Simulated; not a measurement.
Geometry relaxation, with input and output: ZrPbO$_{3}$ (part 1 of 3)

System: ZrPbO$_{3}$ (Pm-3m, 5 atoms in the cell).
Method: DFT, PBE, plane waves, PAW, no spin polarisation.

The structure derives from a Materials Project entry.

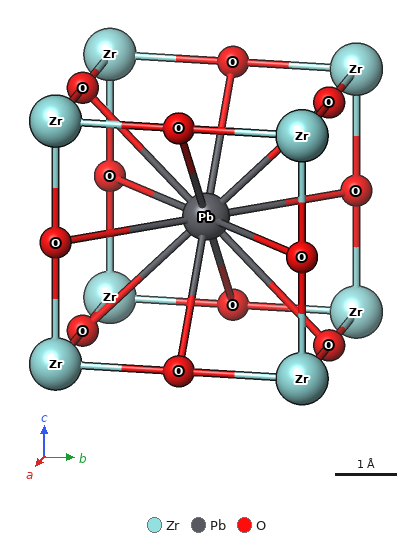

*The starting structure (ball-and-stick view of the cell of the calculation, seen slightly off an axis).*

## Results in brief

| quantity | value |
| --- | --- |
| outcome | converged |
| space group (tolerance 0.01 Å) | Pm-3m (221) |
| electrons treated | 44 |
| free energy | −17789.3401 eV |
| Fermi energy | 11.024 eV |
| gap on the k-point mesh | 2.38 eV |
| pressure | −0.03 GPa |
| final volume | 71.01 Å³ |
| largest force (length of the vector) at the end | under 0.001 eV/Å |
| final cell | a = 4.141 Å, b = 4.141 Å, c = 4.141 Å, α = 90.00°, β = 90.00°, γ = 90.00° |
| hardware | 1 thread of AMD EPYC (Zen 3), 189 GiB of memory available, shared host |
| wall time | 79 s |
| peak memory | 0.37 GiB |

## Remarks

These settings are looser than, or depart from, a standard set-up, so the numbers are not reference values for this system. Warnings of the run: the cutoff is below the recommended one. Spin–orbit coupling is left out, which matters for Pb.

## Input file
```yaml
crystal:
  lattice:
    - [4.1436122211, 0.0, 0.0]
    - [0.0, 4.1436122211, 0.0]
    - [0.0, 0.0, 4.1436122211]
  atoms:
    - { symbol: Zr, position: [0.0, 0.0, 0.0] }
    - { symbol: Pb, position: [0.5, 0.5, 0.5] }
    - { symbol: O, position: [0.5, 0.0, 0.0] }
    - { symbol: O, position: [0.0, 0.0, 0.5] }
    - { symbol: O, position: [0.0, 0.5, 0.0] }
basis:
  ecutwfc: 240.0
kpoints:
  mp_grid: { grid: [8, 8, 8] }
hamiltonian:
  xc: pbe
scf:
  occupations: { method: gaussian, width: 0.02 }
output:
  forces: true
  stress: true
  eigenvalues: true
  write_density: true
  write_potential: true
  elf: true
  volumetric_format: npy
relax:
  adjacent_minimum: "off"
  f_tol: 0.005
  max_steps: 80
  cell: { stress_tol: 0.05 }
```

Command:
```bash
dft run input.yaml --threads 1 --pin off --max-ram 2560MiB --backend cpu --events-out ev --progress --plain --runs-dir out
```

## Output
```
Warning: basis.ecutwfc = 240 eV is below the records' recommended 420 eV, and the density's cutoff is lower with it unless basis.ecutrho_ratio is high enough to keep the records' density cutoff: compare with a run at a higher cutoff
Engine: dft, x86_64-unknown-linux-gnu
Pseudopotentials: kind: paw
Pseudopotential: Zr, paw, valence charge 12, recommended cutoff 420 eV (normal), Zr.paw
Pseudopotential: Pb, paw, valence charge 14, recommended cutoff 420 eV (normal), Pb.paw
Pseudopotential: O, paw, valence charge 6, recommended cutoff 420 eV (normal), O.paw
Functional definition: PBE
  parameter kappa = 0.804
  parameter beta = 0.06672455060314922
  exchange = pbe_x(kappa = kappa, mu = beta*pi^2/3)
  correlation = pbe_c(beta = beta)
Crystal: 5 atoms, lattice volume = 71.144 Å³
Basis set: ecut = 240 eV, 619 PW (Γ), exchange–correlation on 48×48×48 points (8 copies of the dense FFT grid, shifted against one another)
Bands: 27, of which v1, the nominal top of the filled ones, is band 22 counted from 1 (21 counted from 0)
Symmetry: 48 space group operations
Space group: Pm-3m (ITA 221), of the structure as read, at distance tolerance 4.1e-5 Å
k-points: 35 of 512
Non-local potential: Zr, projectors of the file, l = 0: 3, l = 1: 2, l = 2: 2, l = 3: 2
Non-local potential: Pb, projectors of the file, l = 0: 2, l = 1: 2, l = 2: 2, l = 3: 2
Non-local potential: O, projectors of the file, l = 0: 2, l = 1: 2, l = 2: 1
PAW form: soft (Blöchl's): semilocal exchange-correlation on the pseudo side does not see the compensation charge
PAW one-centre angular grid: Zr, 590 points (default); XC on 64 Gauss nodes
PAW one-centre angular grid: Pb, 590 points (default); XC on 64 Gauss nodes
PAW one-centre angular grid: O, 110 points (default); XC on 64 Gauss nodes
Initial density: superposition of atomic densities (neutral atoms: chi_scale 0, normalization atom), corrected by the library's trained network
Initial wavefunctions: pseudopotential atomic-orbital guess
Functional: x = pbe(κ = 0.804, μ = 0.2195149727645171), c = pbe(β = 0.06672455060314922)
SCF iter   1: F=—  HF=-17789.566368 eV  |F-HF|=—  |Δ(HF+E_count)|=         —  Δρ=6.30e-2  dr2=1.12e0  ethr=1.77e-3  ⟨swp⟩=6.6  Hψ=4483  notcnv=0
preconditioner: auto → Resta (q_TF=auto, 2.518 Å⁻¹)  ε∞=4.3  [insulator: Δε(μ)=1.992 eV  Ē_g=15.787 eV  σ=0.020 eV  W_gap=1.00  n_scr=18 (ndim 8)  ℏωp=28.5 eV  f_vac=0.000  D(μ)=0.00/eV (n_scr^D=0)  ε∞_Penn≈4.3]
SCF iter   2: F=—  HF=-17789.313649 eV  |F-HF|=—  |Δ(HF+E_count)|=   2.53e-1  Δρ=2.40e-2  dr2=1.03e-1  ethr=1.77e-3  ⟨swp⟩=2.1  Hψ=1693  notcnv=0  defer=35
SCF iter   3: F=—  HF=-17789.310897 eV  |F-HF|=—  |Δ(HF+E_count)|=   2.75e-3  Δρ=4.80e-3  dr2=5.10e-3  ethr=2.35e-4  ⟨swp⟩=2.0  Hψ=1665  notcnv=0  defer=35
SCF iter   4: F=—  HF=-17789.312817 eV  |F-HF|=—  |Δ(HF+E_count)|=   1.92e-3  Δρ=2.64e-4  dr2=2.71e-5  ethr=1.16e-5  ⟨swp⟩=2.0  Hψ=1399  notcnv=0  defer=35
SCF iter   5: F=—  HF=-17789.314186 eV  |F-HF|=—  |Δ(HF+E_count)|=   1.37e-3  Δρ=7.71e-5  dr2=2.30e-6  ethr=6.16e-8  ⟨swp⟩=2.0  Hψ=1671  notcnv=0  defer=35
SCF iter   6: F=—  HF=-17789.314186 eV  |F-HF|=—  |Δ(HF+E_count)|=   2.62e-8  Δρ=1.19e-5  dr2=1.04e-7  ethr=5.23e-9  ⟨swp⟩=2.5  Hψ=1476  notcnv=0  defer=35
SCF iter   7: F=-17789.314186 eV  HF=-17789.314186 eV  |F-HF|=3.53e-9  |Δ(HF+E_count)|=   2.99e-8  Δρ=2.86e-6  dr2=2.74e-9  ethr=2.27e-10  ⟨swp⟩=11.9  Hψ=5880  notcnv=0
SCF 1 converged in 7 iterations: F = -17789.314186 eV  dr2 = 2.74e-9
  greatest PAW one-centre occupation: 1.009 electrons in one spin orbital (limit 2), on the Zr atom at site 0 (counted from 0), in its partial waves of l = 0
relax step   1: F+E_penalty+E_count = -17789.31418607 eV  Δ(F+E_penalty+E_count) = +0.000e0 eV  max|allowed force component| = 1.051e-27 eV/Å  Δτ_max = 0.0000 Å  P = -0.348 GPa  Ω = 71.144 Å³  (7 SCF iters, dr2 threshold 1.00e-7 eV, accepted)
Crystal: 5 atoms, lattice volume = 70.935 Å³
Initial density: handed on by an earlier stage of this run
Initial wavefunctions: those handed on with the density
iter 1 solved again at ethr=7.97e-7 eV; its pass at ethr=3.10e-3 eV (dr2=3.51e-4 eV) is discarded
SCF iter   1: F=—  HF=-17789.414405 eV  |F-HF|=—  |Δ(HF+E_count)|=         —  Δρ=8.02e-4  dr2=3.30e-4  ethr=7.97e-7  ⟨swp⟩=1.9  Hψ=4869  notcnv=0
preconditioner: auto → Resta (q_TF=auto, 2.520 Å⁻¹)  ε∞=4.2  [insulator: Δε(μ)=2.390 eV  Ē_g=15.963 eV  σ=0.020 eV  W_gap=1.00  n_scr=18 (ndim 8)  ℏωp=28.6 eV  f_vac=0.000  D(μ)=0.00/eV (n_scr^D=0)  ε∞_Penn≈4.2]
SCF iter   2: F=—  HF=-17789.414325 eV  |F-HF|=—  |Δ(HF+E_count)|=   7.96e-5  Δρ=2.96e-4  dr2=5.60e-5  ethr=7.50e-7  ⟨swp⟩=2.2  Hψ=1265  notcnv=0
SCF iter   3: F=—  HF=-17789.415675 eV  |F-HF|=—  |Δ(HF+E_count)|=   1.35e-3  Δρ=7.23e-5  dr2=3.35e-6  ethr=1.27e-7  ⟨swp⟩=2.0  Hψ=1715  notcnv=0
iter 4 did not close the SCF: its close was put off for the readings that it lacked (scf_convergence_deferred on its scf_iter line)
SCF iter   4: F=-17789.415674 eV  HF=-17789.415675 eV  |F-HF|=7.36e-8  |Δ(HF+E_count)|=   2.99e-7  Δρ=1.38e-5  dr2=2.25e-7  ethr=7.62e-9  ⟨swp⟩=2.1  Hψ=1306  notcnv=0
iter 5 did not close the SCF: its close was put off for the readings that it lacked (scf_convergence_deferred on its scf_iter line)
SCF iter   5: F=-17789.415674 eV  HF=-17789.415674 eV  |F-HF|=2.58e-9  |Δ(HF+E_count)|=   1.36e-8  Δρ=6.72e-6  dr2=1.51e-8  ethr=5.12e-10  ⟨swp⟩=2.0  Hψ=1253  notcnv=0
SCF iter   6: F=-17789.415674 eV  HF=-17789.415674 eV  |F-HF|=1.82e-11  |Δ(HF+E_count)|=   5.57e-9  Δρ=7.42e-7  dr2=2.59e-10  ethr=3.44e-11  ⟨swp⟩=5.0  Hψ=4922  notcnv=0
SCF 2 converged in 6 iterations: F = -17789.415674 eV  dr2 = 2.59e-10
  greatest PAW one-centre occupation: 1.008 electrons in one spin orbital (limit 2), on the Zr atom at site 0 (counted from 0), in its partial waves of l = 0
relax step   2: F+E_penalty+E_count = -17789.41567449 eV  Δ(F+E_penalty+E_count) = -1.015e-1 eV  max|allowed force component| = 5.940e-29 eV/Å  Δτ_max = 0.0000 Å  P = +1.102 GPa  Ω = 70.935 Å³  energy of the carried Pulay correction = +1.020e-1 eV  (6 SCF iters, dr2 threshold 3.04e-7 eV, rejected (line search))
Crystal: 5 atoms, lattice volume = 71.093 Å³
iter 1 solved again at ethr=4.49e-7 eV; its pass at ethr=3.10e-3 eV (dr2=1.97e-4 eV) is discarded
SCF iter   1: F=—  HF=-17789.337448 eV  |F-HF|=—  |Δ(HF+E_count)|=         —  Δρ=6.21e-4  dr2=1.90e-4  ethr=4.49e-7  ⟨swp⟩=1.9  Hψ=4850  notcnv=0
preconditioner: auto → Resta (q_TF=auto, 2.519 Å⁻¹)  ε∞=4.2  [insulator: Δε(μ)=2.373 eV  Ē_g=15.950 eV  σ=0.020 eV  W_gap=1.00  n_scr=18 (ndim 8)  ℏωp=28.5 eV  f_vac=0.000  D(μ)=0.00/eV (n_scr^D=0)  ε∞_Penn≈4.2]
SCF iter   2: F=—  HF=-17789.337401 eV  |F-HF|=—  |Δ(HF+E_count)|=   4.74e-5  Δρ=2.24e-4  dr2=3.11e-5  ethr=4.31e-7  ⟨swp⟩=2.2  Hψ=1251  notcnv=0
SCF iter   3: F=—  HF=-17789.338763 eV  |F-HF|=—  |Δ(HF+E_count)|=   1.36e-3  Δρ=7.92e-5  dr2=2.78e-6  ethr=7.07e-8  ⟨swp⟩=2.0  Hψ=1715  notcnv=0
SCF iter   4: F=—  HF=-17789.338761 eV  |F-HF|=—  |Δ(HF+E_count)|=   1.98e-6  Δρ=1.31e-5  dr2=1.45e-7  ethr=6.33e-9  ⟨swp⟩=2.4  Hψ=1382  notcnv=0
SCF iter   5: F=—  HF=-17789.338761 eV  |F-HF|=—  |Δ(HF+E_count)|=   1.03e-8  Δρ=6.62e-6  dr2=1.55e-8  ethr=3.29e-10  ⟨swp⟩=2.0  Hψ=1229  notcnv=0
SCF iter   6: F=—  HF=-17789.338761 eV  |F-HF|=—  |Δ(HF+E_count)|=   3.95e-9  Δρ=1.64e-6  dr2=6.45e-10  ethr=3.53e-11  ⟨swp⟩=2.1  Hψ=1306  notcnv=0
SCF iter   7: F=-17789.338761 eV  HF=-17789.338761 eV  |F-HF|=1.82e-11  |Δ(HF+E_count)|=  3.53e-10  Δρ=2.64e-7  dr2=2.05e-11  ethr=1.00e-12  ⟨swp⟩=4.2  Hψ=4465  notcnv=0
SCF 3 converged in 7 iterations: F = -17789.338761 eV  dr2 = 2.05e-11
relax step   3: F+E_penalty+E_count = -17789.33876055 eV  Δ(F+E_penalty+E_count) = -2.457e-2 eV  max|allowed force component| = 1.993e-29 eV/Å  Δτ_max = 0.0000 Å  P = -0.000 GPa  Ω = 71.093 Å³  energy of the carried Pulay correction = +2.452e-2 eV  (7 SCF iters, accepted)
Initial wavefunctions: pseudopotential atomic-orbital guess (no wavefunctions were taken with the density)
iter 1 solved again at ethr=1.06e-8 eV; its pass at ethr=3.10e-3 eV (dr2=4.67e-6 eV) is discarded
SCF iter   1: F=—  HF=-17789.310096 eV  |F-HF|=—  |Δ(HF+E_count)|=         —  Δρ=1.96e-4  dr2=1.08e-5  ethr=1.06e-8  ⟨swp⟩=3.6  Hψ=6955  notcnv=0
eigensolver tolerance schedule calibrated: the retry pair's looser diagonalisation under-reported the residual by θ = 0.57 (0.10/decade); ethr = c·dr2/N_el runs at the constant in force after the calibration composes with the one it found (an armed cap, an earlier calibration), c = 9.3e-2
preconditioner: auto → Resta (q_TF=auto, 2.519 Å⁻¹)  ε∞=4.2  [insulator: Δε(μ)=2.380 eV  Ē_g=15.952 eV  σ=0.020 eV  W_gap=1.00  n_scr=18 (ndim 8)  ℏωp=28.5 eV  f_vac=0.000  D(μ)=0.00/eV (n_scr^D=0)  ε∞_Penn≈4.2]
SCF iter   2: F=—  HF=-17789.311463 eV  |F-HF|=—  |Δ(HF+E_count)|=   1.37e-3  Δρ=6.20e-5  dr2=9.20e-7  ethr=1.06e-8  ⟨swp⟩=2.7  Hψ=1760  notcnv=0
SCF iter   3: F=—  HF=-17789.311465 eV  |F-HF|=—  |Δ(HF+E_count)|=   1.86e-6  Δρ=1.84e-5  dr2=5.90e-8  ethr=1.95e-9  ⟨swp⟩=2.0  Hψ=1559  notcnv=0
SCF iter   4: F=—  HF=-17789.311465 eV  |F-HF|=—  |Δ(HF+E_count)|=   3.49e-8  Δρ=4.95e-6  dr2=5.89e-9  ethr=1.25e-10  ⟨swp⟩=2.5  Hψ=1651  notcnv=0
SCF iter   5: F=—  HF=-17789.311465 eV  |F-HF|=—  |Δ(HF+E_count)|=   2.85e-9  Δρ=7.25e-7  dr2=1.60e-10  ethr=1.25e-11  ⟨swp⟩=2.1  Hψ=1274  notcnv=0
SCF iter   6: F=-17789.311465 eV  HF=-17789.311465 eV  |F-HF|=7.28e-12  |Δ(HF+E_count)|=  1.09e-11  Δρ=1.79e-7  dr2=8.09e-12  ethr=1.00e-12  ⟨swp⟩=5.1  Hψ=3899  notcnv=0
SCF 4 converged in 6 iterations: F = -17789.311465 eV  dr2 = 8.09e-12
relax step   4: F+E_penalty+E_count = -17789.31146459 eV  Δ(F+E_penalty+E_count) = +2.730e-2 eV  max|allowed force component| = 3.224e-29 eV/Å  Δτ_max = 0.0000 Å  P = -0.198 GPa  Ω = 71.093 Å³  stress off target by 1.98e-1 GPa  SCF on the basis re-selected at this cell (its energy is not comparable with the rows above)  (6 SCF iters)
basis re-selected at this cell: Δ(F+E_penalty+E_count) = +2.730e-2 eV, ΔP = -0.198 GPa vs the last step (what re-selecting the basis moved, of the pressure what is left beyond the Pulay correction that the steps carried, after the strain that the cell walked since its last selection, with what the two solves' SCF thresholds leave and, on support functions, any second-order correction that the steps lacked; it is no measure of the basis error at this ecutwfc). This SCF's stress stands 1.98e-1 GPa from its target on what of the cell is left free (relax.cell.stress_tol is 5.00e-2 GPa) and its largest allowed force component is 3.22e-29 eV/Å (relax.f_tol is 5.00e-3 eV/Å): not within both, so this SCF does not close the relaxation
Crystal: 5 atoms, lattice volume = 71.065 Å³
iter 1 solved again at ethr=1.82e-8 eV; its pass at ethr=3.10e-3 eV (dr2=8.03e-6 eV) is discarded
SCF iter   1: F=—  HF=-17789.324045 eV  |F-HF|=—  |Δ(HF+E_count)|=         —  Δρ=1.25e-4  dr2=7.23e-6  ethr=1.82e-8  ⟨swp⟩=2.4  Hψ=5110  notcnv=0
preconditioner: auto → Resta (q_TF=auto, 2.519 Å⁻¹)  ε∞=4.2  [insulator: Δε(μ)=2.382 eV  Ē_g=15.955 eV  σ=0.020 eV  W_gap=1.00  n_scr=18 (ndim 8)  ℏωp=28.5 eV  f_vac=0.000  D(μ)=0.00/eV (n_scr^D=0)  ε∞_Penn≈4.2]
SCF iter   2: F=—  HF=-17789.325414 eV  |F-HF|=—  |Δ(HF+E_count)|=   1.37e-3  Δρ=5.24e-5  dr2=1.20e-6  ethr=1.64e-8  ⟨swp⟩=2.7  Hψ=1758  notcnv=0
SCF iter   3: F=—  HF=-17789.325414 eV  |F-HF|=—  |Δ(HF+E_count)|=   2.78e-7  Δρ=1.26e-5  dr2=1.24e-7  ethr=2.73e-9  ⟨swp⟩=2.1  Hψ=1319  notcnv=0
iter 4 did not close the SCF: its close was put off for the readings that it lacked (scf_convergence_deferred on its scf_iter line)
SCF iter   4: F=-17789.325414 eV  HF=-17789.325414 eV  |F-HF|=7.64e-9  |Δ(HF+E_count)|=   2.09e-8  Δρ=4.05e-6  dr2=1.73e-8  ethr=2.81e-10  ⟨swp⟩=2.5  Hψ=1443  notcnv=0
iter 5 did not close the SCF: its close was put off for the readings that it lacked (scf_convergence_deferred on its scf_iter line)
SCF iter   5: F=-17789.325414 eV  HF=-17789.325414 eV  |F-HF|=3.27e-11  |Δ(HF+E_count)|=   1.95e-9  Δρ=7.50e-7  dr2=4.22e-10  ethr=3.93e-11  ⟨swp⟩=2.1  Hψ=1288  notcnv=0
SCF iter   6: F=-17789.325414 eV  HF=-17789.325414 eV  |F-HF|=0.00e0  |Δ(HF+E_count)|=  1.27e-10  Δρ=3.06e-7  dr2=2.49e-11  ethr=1.00e-12  ⟨swp⟩=4.2  Hψ=4497  notcnv=0
SCF 5 converged in 6 iterations: F = -17789.325414 eV  dr2 = 2.49e-11
relax step   5: F+E_penalty+E_count = -17789.32541391 eV  Δ(F+E_penalty+E_count) = -1.395e-2 eV  max|allowed force component| = 1.340e-28 eV/Å  Δτ_max = 0.0000 Å  P = -0.056 GPa  Ω = 71.065 Å³  energy of the carried Pulay correction = +1.393e-2 eV  (6 SCF iters, accepted)
Crystal: 5 atoms, lattice volume = 71.054 Å³
iter 1 solved again at ethr=4.95e-9 eV; its pass at ethr=3.10e-3 eV (dr2=2.18e-6 eV) is discarded
SCF iter   1: F=—  HF=-17789.329530 eV  |F-HF|=—  |Δ(HF+E_count)|=         —  Δρ=7.91e-5  dr2=1.94e-6  ethr=4.95e-9  ⟨swp⟩=2.1  Hψ=5167  notcnv=0
SCF iter   2: F=—  HF=-17789.330901 eV  |F-HF|=—  |Δ(HF+E_count)|=   1.37e-3  Δρ=3.57e-5  dr2=3.31e-7  ethr=4.41e-9  ⟨swp⟩=2.9  Hψ=1792  notcnv=0
SCF iter   3: F=—  HF=-17789.330901 eV  |F-HF|=—  |Δ(HF+E_count)|=   2.91e-8  Δρ=2.02e-5  dr2=1.06e-7  ethr=7.53e-10  ⟨swp⟩=1.0  Hψ=946  notcnv=0
iter 4 did not close the SCF: its close was put off for the readings that it lacked (scf_convergence_deferred on its scf_iter line)
SCF iter   4: F=-17789.330901 eV  HF=-17789.330901 eV  |F-HF|=1.08e-9  |Δ(HF+E_count)|=   6.97e-9  Δρ=4.93e-6  dr2=6.77e-9  ethr=2.42e-10  ⟨swp⟩=2.2  Hψ=1263  notcnv=0
iter 5 did not close the SCF: its close was put off for the readings that it lacked (scf_convergence_deferred on its scf_iter line)
SCF iter   5: F=-17789.330901 eV  HF=-17789.330901 eV  |F-HF|=1.82e-11  |Δ(HF+E_count)|=  1.60e-10  Δρ=5.23e-7  dr2=1.13e-10  ethr=1.54e-11  ⟨swp⟩=2.1  Hψ=1189  notcnv=0
SCF iter   6: F=-17789.330901 eV  HF=-17789.330901 eV  |F-HF|=0.00e0  |Δ(HF+E_count)|=  3.27e-11  Δρ=6.73e-8  dr2=2.07e-12  ethr=1.00e-12  ⟨swp⟩=4.3  Hψ=4193  notcnv=0
SCF 6 converged in 6 iterations: F = -17789.330901 eV  dr2 = 2.07e-12
relax step   6: F+E_penalty+E_count = -17789.33090123 eV  Δ(F+E_penalty+E_count) = -5.487e-3 eV  max|allowed force component| = 1.616e-28 eV/Å  Δτ_max = 0.0000 Å  P = +0.000 GPa  Ω = 71.054 Å³  energy of the carried Pulay correction = +1.941e-2 eV  (6 SCF iters, accepted)
iter 1 solved again at ethr=6.80e-9 eV; its pass at ethr=3.10e-3 eV (dr2=2.99e-6 eV) is discarded
SCF iter   1: F=—  HF=-17789.316667 eV  |F-HF|=—  |Δ(HF+E_count)|=         —  Δρ=1.10e-4  dr2=2.70e-6  ethr=6.80e-9  ⟨swp⟩=3.7  Hψ=7054  notcnv=0
preconditioner: auto → Resta (q_TF=auto, 2.519 Å⁻¹)  ε∞=4.2  [insulator: Δε(μ)=2.381 eV  Ē_g=15.955 eV  σ=0.020 eV  W_gap=1.00  n_scr=18 (ndim 8)  ℏωp=28.5 eV  f_vac=0.000  D(μ)=0.00/eV (n_scr^D=0)  ε∞_Penn≈4.2]
SCF iter   2: F=—  HF=-17789.318037 eV  |F-HF|=—  |Δ(HF+E_count)|=   1.37e-3  Δρ=3.76e-5  dr2=2.92e-7  ethr=6.13e-9  ⟨swp⟩=2.9  Hψ=1786  notcnv=0
SCF iter   3: F=—  HF=-17789.318037 eV  |F-HF|=—  |Δ(HF+E_count)|=   3.66e-8  Δρ=2.04e-5  dr2=7.72e-8  ethr=6.64e-10  ⟨swp⟩=2.0  Hψ=1481  notcnv=0
SCF iter   4: F=—  HF=-17789.318037 eV  |F-HF|=—  |Δ(HF+E_count)|=   2.97e-8  Δρ=4.40e-6  dr2=3.74e-9  ethr=1.76e-10  ⟨swp⟩=2.5  Hψ=1481  notcnv=0
SCF iter   5: F=—  HF=-17789.318037 eV  |F-HF|=—  |Δ(HF+E_count)|=   1.15e-9  Δρ=1.29e-6  dr2=3.31e-10  ethr=8.50e-12  ⟨swp⟩=1.0  Hψ=945  notcnv=0
SCF iter   6: F=-17789.318037 eV  HF=-17789.318037 eV  |F-HF|=3.64e-12  |Δ(HF+E_count)|=  3.64e-11  Δρ=3.54e-7  dr2=2.39e-11  ethr=1.00e-12  ⟨swp⟩=5.1  Hψ=3769  notcnv=0
SCF 7 converged in 6 iterations: F = -17789.318037 eV  dr2 = 2.39e-11
relax step   7: F+E_penalty+E_count = -17789.31803695 eV  Δ(F+E_penalty+E_count) = +1.286e-2 eV  max|allowed force component| = 8.120e-29 eV/Å  Δτ_max = 0.0000 Å  P = -0.119 GPa  Ω = 71.054 Å³  stress off target by 1.19e-1 GPa  SCF on the basis re-selected at this cell (its energy is not comparable with the rows above)  (6 SCF iters)
basis re-selected at this cell: Δ(F+E_penalty+E_count) = +1.286e-2 eV, ΔP = -0.119 GPa vs the last step (what re-selecting the basis moved, of the pressure what is left beyond the Pulay correction that the steps carried, after the strain that the cell walked since its last selection, with what the two solves' SCF thresholds leave and, on support functions, any second-order correction that the steps lacked; it is no measure of the basis error at this ecutwfc). This SCF's stress stands 1.19e-1 GPa from its target on what of the cell is left free (relax.cell.stress_tol is 5.00e-2 GPa) and its largest allowed force component is 8.12e-29 eV/Å (relax.f_tol is 5.00e-3 eV/Å): not within both, so this SCF does not close the relaxation
Crystal: 5 atoms, lattice volume = 71.030 Å³
iter 1 solved again at ethr=1.37e-8 eV; its pass at ethr=3.10e-3 eV (dr2=6.04e-6 eV) is discarded
```
